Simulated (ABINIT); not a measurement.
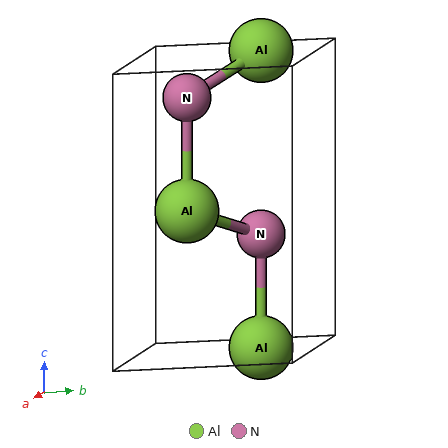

System: AlN, space group P6_3mc (No. 186). The picture shows the cell.

The given structure:
```yaml
crystal:
  lattice:
    - [3.08226, 0.00000, 0.00000]
    - [-1.54113, 2.66932, 0.00000]
    - [0.00000, 0.00000, 4.93415]
  atoms:
    - { symbol: Al, position: [0.33333, 0.66667, 0.99902] }
    - { symbol: Al, position: [0.66667, 0.33333, 0.49902] }
    - { symbol: N, position: [0.33333, 0.66667, 0.38098] }
    - { symbol: N, position: [0.66667, 0.33333, 0.88098] }
```

Calculation (ABINIT 10.8.3): plane-wave DFT, no spin polarisation; elastic constants in Voigt order on the axes of the given cell. Level: LDA.

k mesh 8×8×4; occupations fixed; potentials PseudoDojo NC SR LDA v0.4.1 standard; wave cutoff 1143 eV; program settings cutoff over hint 1.

Predict the linear compressibility under hydrostatic pressure as a function of direction in the xy, xz and yz planes.

The linear compressibility is 1.48, 1.48 and 1.8 1/TPa along x, y and z. Over all directions E runs from 302 to 335 GPa, a ratio of 1.11, so the solid is nearly isotropic. E is 335 GPa along x, 335 GPa along y and 330 GPa along z, and 306 GPa along the body diagonal x + y + z. The Hill averages are K = 210 GPa and G = 127 GPa; K/G = 1.66.

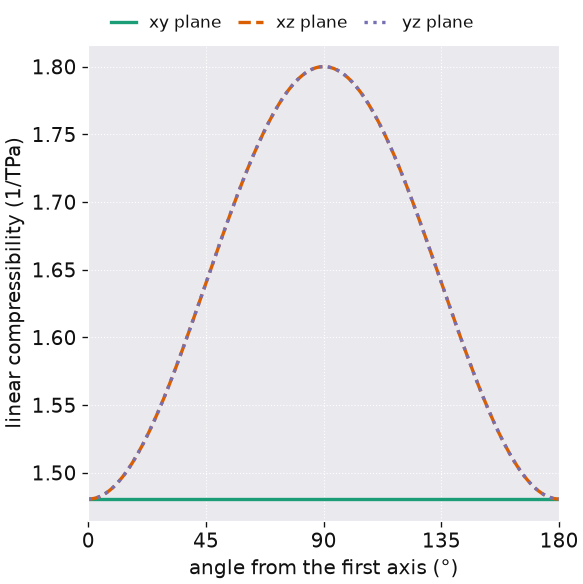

The LDA elastic-constant run behind this (4 atoms in its input) took 23 min of wall time on one thread of Intel Xeon Platinum 8375C (Ice Lake). The host was shared with other jobs, which can slow a run.
